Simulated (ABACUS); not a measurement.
**A series of single points on TaN**

System: TaN (Fm-3m, 2 atoms in the cell).
Method: Kohn-Sham DFT of a periodic cell, PBEsol, PseudoDojo NC SR 0.4.1 PBEsol standard, no spin polarisation (ABACUS 3.10.1).

The 7 runs differ only in the geometry, by an even scaling of the cell at fixed fractional positions. The structure derives from a Materials Project entry.

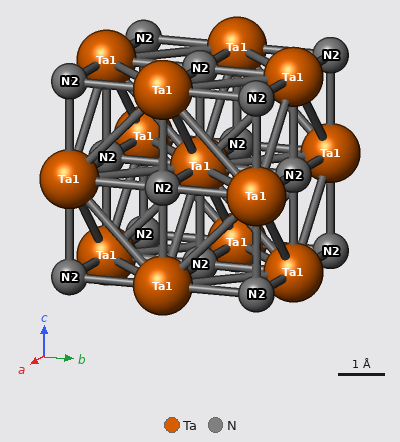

Figure 1. The structure of run 4 (ball-and-stick view of the cell 4 times as large as that of the calculation, set on its symmetry axes, seen slightly off an axis; atoms are numbered from 1 in the order of the input). An atom can appear more than once, as a periodic image.

**The input of run 4**
```
INPUT_PARAMETERS
suffix              TaN
calculation         scf
basis_type          pw
pseudo_dir          ./
symmetry            1
dft_functional      pbesol
ecutwfc             84
pseudo_rcut         7
nspin               1
nbands              13
ks_solver           dav
smearing_method     fd
smearing_sigma      0.00367493
scf_thr             1e-08
scf_nmax            100
mixing_type         broyden
mixing_beta         0.7
cal_force           1
cal_stress          1
kpar                4
```

**File STRU of run 4**
```
ATOMIC_SPECIES
Ta 180.9479 Ta.upf
N 14.0070 N.upf

LATTICE_CONSTANT
1.8897261246

LATTICE_VECTORS
0.0000000000 2.2113230000 2.2113230000
2.2113230000 0.0000000000 2.2113230000
2.2113230000 2.2113230000 0.0000000000

ATOMIC_POSITIONS
Direct

Ta
0.0
1
0.5000000000 0.5000000000 0.5000000000 1 1 1

N
0.0
1
0.0000000000 0.0000000000 0.0000000000 1 1 1
```

**File KPT of run 4**
```
K_POINTS
0
Gamma
10 10 10 0 0 0
```

Command:
```bash
OMP_NUM_THREADS=1 mpirun -np 4 abacus > log
```

Run 2 differs from it as follows:
```diff
-0.0000000000 2.2113230000 2.2113230000
-2.2113230000 0.0000000000 2.2113230000
-2.2113230000 2.2113230000 0.0000000000
+0.0000000000 2.1814365931 2.1814365931
+2.1814365931 0.0000000000 2.1814365931
+2.1814365931 2.1814365931 0.0000000000
```

**Results, with one run withheld**

| run | volume per atom (Å³) | free energy per atom, from the lowest run given (meV) | pressure (GPa) |
| --- | --- | --- | --- |
| 1 | 10.164 | 7.43 | 10.68 |
| 2 | 10.381 | ? | ? |
| 3 | 10.597 | 0.00 | −4.63 |
| 4 | 10.813 | 10.67 | −11.09 |
| 5 | 11.030 | 29.60 | −16.88 |
| 6 | 11.246 | 55.91 | −22.03 |
| 7 | 11.462 | 88.80 | −26.66 |

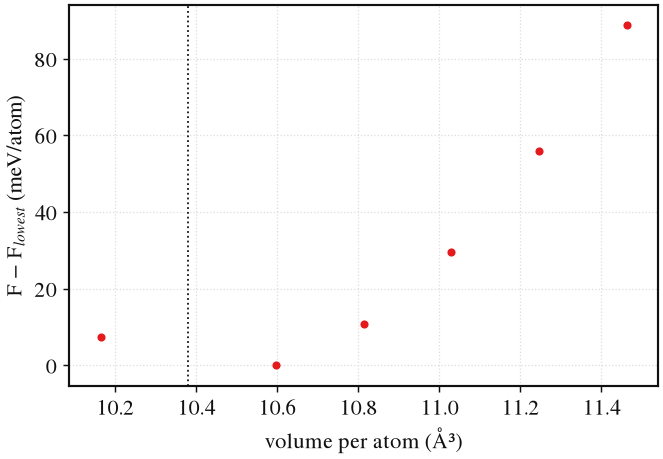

Figure 2. Free energy per atom of the runs given; the dotted line marks run 2.

Estimate the energy of run 2 from the others.

A cubic polynomial in V^(−2/3) (the Birch–Murnaghan form), fitted to the 6 runs given, misses them by at most 0.02 meV per atom. With x = V^(−2/3) − 0.20377 Å⁻², it reads F = 14.981 − 6334.5 x + 5.8693e+05 x² + 4.4725e+05 x³ (meV per atom). At run 2 it gives −1.44 meV per atom, and the run itself gives −1.44. The slope of the fit gives a pressure −dF/dV of 2.59 GPa there, and the run prints 2.60 GPa. The fit has its minimum at 10.456 Å³ per atom, where V d²F/dV² gives 354 GPa: the bulk modulus at this level, since symmetry fixes the shape and the positions.

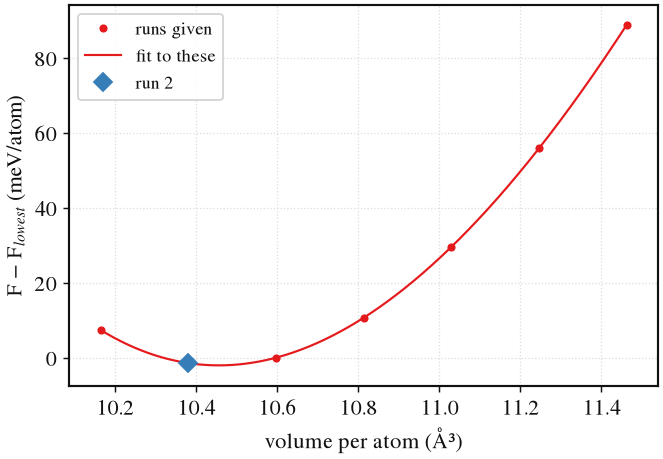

Figure 3. The fit and the withheld run.

**Some lines of the output (run 2)**
```
[...]
 E_Fermi        1.6231556827         22.0841660264
 E_Fermi        1.6161029873         21.9882091823
 E_Fermi        1.6167468718         21.9969696805
 E_Fermi        1.6123666852         21.9373741840
 E_Fermi        1.6140933835         21.9608671192
 E_Fermi        1.6142526654         21.9630342611
 E_Fermi        1.6143427730         21.9642602384
 E_Fermi        1.6143445899         21.9642849584
 E_KS(sigma->0) -150.9907643518      -2054.3347405597
 E_Fermi        1.6143388578         21.9642069685
 final etot is -2054.3375116 eV
 EFERMI = 21.964206968 eV
 TOTAL-PRESSURE: 25.958158 KBAR
 !FINAL_ETOT_IS -2054.3375116306760901 eV
```

Notes: Spin–orbit coupling is left out, which matters for Ta.

Cost: 7 timed runs behind this (PBEsol equation of state; inputs of 2 atoms) took 7.4 to 8.4 s of wall time each (median 8.2 s), on 4 MPI ranks of Intel Xeon Platinum 8259CL (Skylake/Cascade Lake). The hosts were shared with other jobs.
